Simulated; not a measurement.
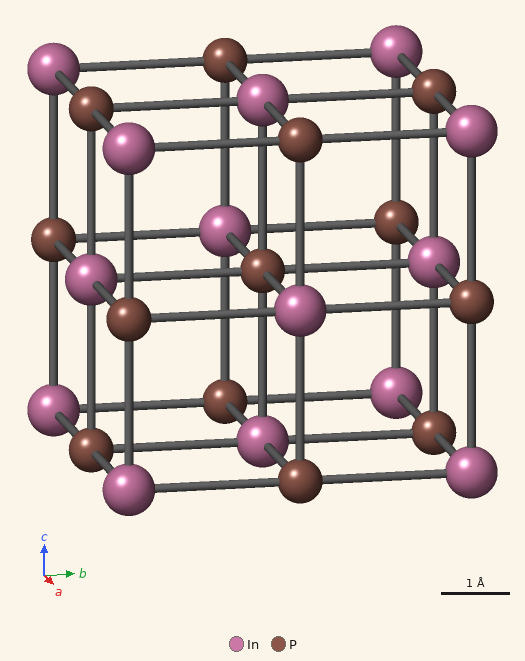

Lattice vibrations of a crystal of InP relaxed at 18 GPa, space group Fm-3m (No. 225), at the zone centre. Style: ball-and-stick. Shown: the conventional cell (4 times the calculation's cell), slightly off an axis. Lengths and directions refer to the drawn axes.

These are results of DFT LDA, scalar-relativistic, plane waves, PAW, not measurements.

Input
```yaml
crystal:
  lattice:
    - [0.0, 2.5826107392, 2.5826107392]
    - [2.5826107392, 0.0, 2.5826107392]
    - [2.5826107392, 2.5826107392, 0.0]
  atoms:
    - { symbol: In, position: [0.0, 0.0, 0.0] }
    - { symbol: P, position: [0.5, 0.5, 0.5] }
basis:
  ecutwfc: 420
kpoints:
  mp_grid: { grid: [14, 14, 14] }
hamiltonian:
  xc: lda
scf:
  occupations: { method: fermi_dirac, width: 0.15 }
output:
  eigenvalues: true
phonons:
  method: dfpt
  eigenvectors: true
```

Run as
```bash
dft run input.yaml --threads 1 --pin off --max-ram 3072MiB --backend cpu --events-out ev --progress --plain --runs-dir out
```

The frequencies depend somewhat on the k-mesh and the smearing.

> List the optical modes.

The calculation's cell holds 2 atoms, so there are 3 optical modes, in 1 level. The optical modes span T₁u. No level is unstable.

```csv
level,symmetry,frequency (cm⁻¹),activity
1,T₁u,260,infrared-active
```

In this calculation the crystal has no gap, so free carriers would screen its infrared response.

The displacement patterns (one member of each degenerate set):

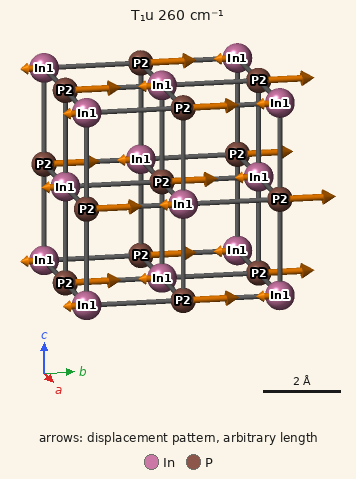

Timing: the LDA phonon run behind this took 25 s on one thread of Intel Xeon Platinum 8488C (Sapphire Rapids), with a peak memory of 0.7 GiB. The host was shared with other jobs. The program was a development build.
